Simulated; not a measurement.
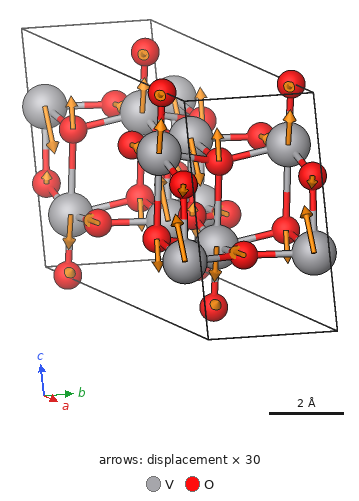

This is a relaxation of crystalline VO2 (a generated structure, set up in C2/m). The starting structure is drawn; orange arrows show the displacements, magnified 30 times.

A ball-and-stick model of the conventional cell (2 times the calculation's cell), seen slightly off an axis. Lengths and directions refer to the drawn axes.

Theory: DFT, PBE, plane-wave PAW, default files, scalar-relativistic, frozen cores.

Input file:
```yaml
crystal:
  lattice:
    - [6.1329711269, -1.8827150766, 0.0]
    - [6.1329711269, 1.8827150766, 0.0]
    - [-1.8152779602, 0.0, 6.2891780235]
  atoms:
    - { symbol: V, position: [0.8039411145, 0.8039411145, 0.7220041153], spin: 1.0 }
    - { symbol: V, position: [0.1960588855, 0.1960588855, 0.2779958847], spin: 1.0 }
    - { symbol: V, position: [0.900539081, 0.900539081, 0.2973193529], spin: 1.0 }
    - { symbol: V, position: [0.099460919, 0.099460919, 0.7026806471], spin: 1.0 }
    - { symbol: O, position: [0.6349626458, 0.6349626458, 0.7046689689] }
    - { symbol: O, position: [0.3650373542, 0.3650373542, 0.2953310311] }
    - { symbol: O, position: [0.8627947959, 0.8627947959, 0.9933525007] }
    - { symbol: O, position: [0.1372052041, 0.1372052041, 0.0066474993] }
    - { symbol: O, position: [0.9407217091, 0.9407217091, 0.6319640935] }
    - { symbol: O, position: [0.0592782909, 0.0592782909, 0.3680359065] }
    - { symbol: O, position: [0.7334699273, 0.7334699273, 0.342101563] }
    - { symbol: O, position: [0.2665300727, 0.2665300727, 0.657898437] }
magnetization:
  spin_polarized: true
kpoints:
  mp_grid: { grid: [10, 10, 6] }
scf:
  occupations: { method: fermi_dirac, width: 0.05 }
hamiltonian:
  xc: pbe
  pseudopotentials: { kind: paw, frozen_core: stored }
output:
  forces: true
  stress: true
  populations: true
  efg: { quadrupole_moments_barn: { V: -0.052, O: -0.02558 } }
relax:
  f_tol: 0.02
  max_steps: 60
```

Run as
```bash
dft run input.yaml --threads 4 --pin off --max-ram 8192MiB --backend cpu --events-out ev --progress --plain --runs-dir out
```

Describe the change and its energy.

Over 6 geometry steps the energy falls by 3.0 meV per atom. The largest force component goes from 0.57 to 0.0033 eV/Å. The largest moves, 0.047 Å, are those of V3 and V4. V4 goes roughly along [1 0 −3]. Largest moves by element: V 0.047 Å, O 0.031 Å. The cell doesn't change. Among the contacts that change: V1–O11 2.396 → 2.460 Å, V3–O9 2.108 → 2.054 Å, V3–O7 1.914 → 1.963 Å, V1–O7 1.722 → 1.678 Å. Bond angles that change, for instance: O10–V3–O11 158.7° → 161.5°, O6–V2–O10 159.8° → 157.5°, O9–V3–O11 79.4° → 81.7°. The space group stays C2/m (No. 12). Cost: 4.6 min on 4 threads of Intel(R) Xeon(R) 6975P-C (Granite Rapids), on a shared host, peak memory 2.8 GiB.
